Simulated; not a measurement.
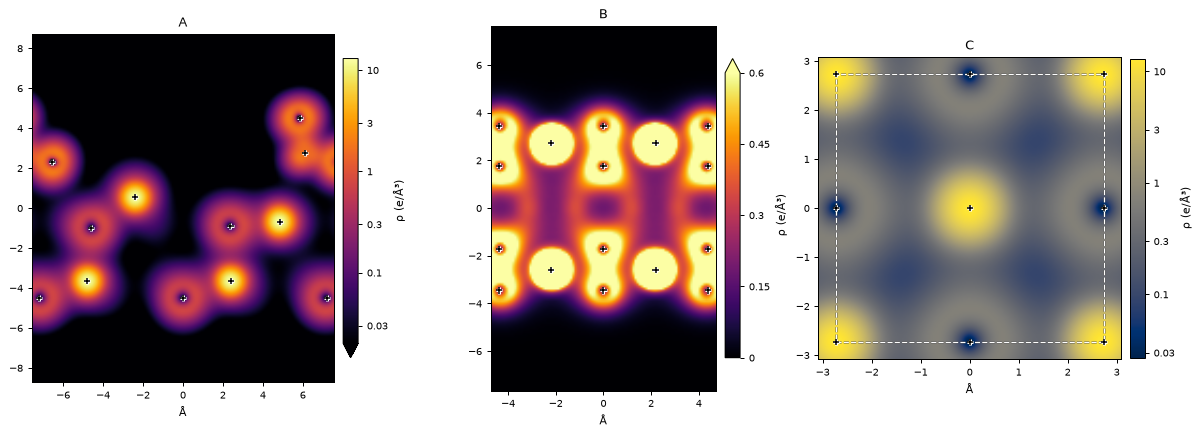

The valence pseudo-density of 3 systems, each on a plane through atoms (crosses mark nuclei in the plane).

Method: DFT PBE+D3(BJ), scalar-relativistic, plane waves, PAW.

System 1: InP, the (100) plane of the conventional cell. Space group Fm-3m.

```
CELL_PARAMETERS angstrom
5.46858 0.00000 0.00000
0.00000 5.46858 0.00000
0.00000 0.00000 5.46858
ATOMIC_POSITIONS crystal
In 0.00000 0.00000 0.00000
In 0.50000 0.50000 0.00000
In 0.50000 0.00000 0.50000
In 0.00000 0.50000 0.50000
P 0.50000 0.00000 0.00000
P 0.00000 0.50000 0.00000
P 0.00000 0.00000 0.50000
P 0.50000 0.50000 0.50000
```

System 2: TiB2 (slab), the (11̄0) plane of the calculation cell, a cut from vacuum to vacuum. Relaxed with some atoms or directions held in place (force components of up to 1.1 eV/Å remain); computed without spin polarisation.

```yaml
crystal:
  lattice:
    - [6.00746, 0.00000, 0.00000]
    - [0.00000, 6.36331, 0.00000]
    - [0.00000, 0.00000, 22.93681]
  atoms:
    - { symbol: B, position: [0.50000, 0.25000, 0.34878] }
    - { symbol: B, position: [0.50000, 0.75000, 0.34878] }
    - { symbol: B, position: [0.00000, 0.25000, 0.34878] }
    - { symbol: B, position: [0.00000, 0.75000, 0.34878] }
    - { symbol: Ti, position: [0.25000, 0.00000, 0.38659] }
    - { symbol: Ti, position: [0.25000, 0.50000, 0.38659] }
    - { symbol: Ti, position: [0.75000, 0.00000, 0.38659] }
    - { symbol: Ti, position: [0.75000, 0.50000, 0.38659] }
    - { symbol: B, position: [0.50000, 0.25000, 0.42439] }
    - { symbol: B, position: [0.50000, 0.75000, 0.42439] }
    - { symbol: B, position: [0.00000, 0.25000, 0.42439] }
    - { symbol: B, position: [0.00000, 0.75000, 0.42439] }
    - { symbol: B, position: [0.75000, 0.25000, 0.46220] }
    - { symbol: B, position: [0.75000, 0.75000, 0.46220] }
    - { symbol: B, position: [0.25000, 0.25000, 0.46220] }
    - { symbol: B, position: [0.25000, 0.75000, 0.46220] }
    - { symbol: Ti, position: [0.50000, 0.00000, 0.50066] }
    - { symbol: Ti, position: [0.50000, 0.50000, 0.50066] }
    - { symbol: Ti, position: [0.00000, 0.00000, 0.50066] }
    - { symbol: Ti, position: [0.00000, 0.50000, 0.50066] }
    - { symbol: B, position: [0.75000, 0.25000, 0.53861] }
    - { symbol: B, position: [0.75000, 0.75000, 0.53861] }
    - { symbol: B, position: [0.25000, 0.25000, 0.53861] }
    - { symbol: B, position: [0.25000, 0.75000, 0.53861] }
    - { symbol: B, position: [0.00000, 0.25000, 0.57636] }
    - { symbol: B, position: [0.00000, 0.75000, 0.57636] }
    - { symbol: B, position: [0.50000, 0.25000, 0.57636] }
    - { symbol: B, position: [0.50000, 0.75000, 0.57636] }
    - { symbol: Ti, position: [0.75000, 0.00000, 0.61763] }
    - { symbol: Ti, position: [0.75000, 0.50000, 0.61763] }
    - { symbol: Ti, position: [0.25000, 0.00000, 0.61763] }
    - { symbol: Ti, position: [0.25000, 0.50000, 0.61763] }
    - { symbol: B, position: [0.00000, 0.25000, 0.64967] }
    - { symbol: B, position: [0.00000, 0.75000, 0.64967] }
    - { symbol: B, position: [0.50000, 0.25000, 0.64967] }
    - { symbol: B, position: [0.50000, 0.75000, 0.64967] }
```

System 3: In8P8H2CCl2 (slab), the (110) plane of the calculation cell, a cut from vacuum to vacuum. 

```yaml
crystal:
  lattice:
    - [8.33479, 0.00000, 0.00000]
    - [-4.16740, 7.21814, 0.00000]
    - [0.00000, 0.00000, 25.15673]
  atoms:
    - { symbol: P, position: [0.50000, 0.00000, 0.31801] }
    - { symbol: P, position: [0.50000, 0.50000, 0.31801] }
    - { symbol: P, position: [0.00000, 0.00000, 0.31801] }
    - { symbol: P, position: [0.00000, 0.50000, 0.31801] }
    - { symbol: In, position: [0.16667, 0.83333, 0.35182] }
    - { symbol: In, position: [0.16667, 0.33333, 0.35182] }
    - { symbol: In, position: [0.66667, 0.83333, 0.35182] }
    - { symbol: In, position: [0.66667, 0.33333, 0.35182] }
    - { symbol: P, position: [0.64184, 0.82128, 0.46029] }
    - { symbol: P, position: [0.66492, 0.33511, 0.46206] }
    - { symbol: P, position: [0.18134, 0.81862, 0.45854] }
    - { symbol: P, position: [0.17872, 0.35811, 0.46030] }
    - { symbol: In, position: [0.33338, 0.66663, 0.51911] }
    - { symbol: In, position: [0.31812, 0.15753, 0.47371] }
    - { symbol: In, position: [0.84242, 0.68189, 0.47371] }
    - { symbol: In, position: [0.83780, 0.16219, 0.47048] }
    - { symbol: Cl, position: [0.90473, 0.09359, 0.67707] }
    - { symbol: C, position: [0.92403, 0.07533, 0.60754] }
    - { symbol: Cl, position: [0.04453, 0.95505, 0.58996] }
    - { symbol: H, position: [0.78479, 0.99657, 0.59060] }
    - { symbol: H, position: [0.00308, 0.21482, 0.59076] }
```

Q: Which map belongs to which system?

A: Panel A is system 3, In8P8H2CCl2: the plane holds P, In, Cl and C. C–Cl (1.77 Å): ρ at the midpoint is about 1.4 e/Å³. Panel B is system 2, TiB2: the plane holds B and Ti. B–B (1.68 Å): the density is about 0.88 e/Å³ at the midpoint. Panel C is system 1, InP: the plane holds In and P. In–P (2.73 Å): the density is about 0.31 e/Å³ at the midpoint.

Wall time of the runs: PBE+D3(BJ) cell relaxation (2 atoms), 4.3 s; PBE+D3(BJ) relaxation (2 runs, 21 to 36 atoms), 93 s to 3.8 min each. They ran on 4 threads of Arm Neoverse V1 or Intel Xeon Platinum 8488C (Sapphire Rapids). Launch command of the longest: `dft run input.yaml --threads 4 --pin off --max-ram 12288MiB --backend cpu --events-out ev --progress --plain --runs-dir out`. The times give a sense of scale, and aren't a controlled comparison. The hosts were shared, and the program was a development build.
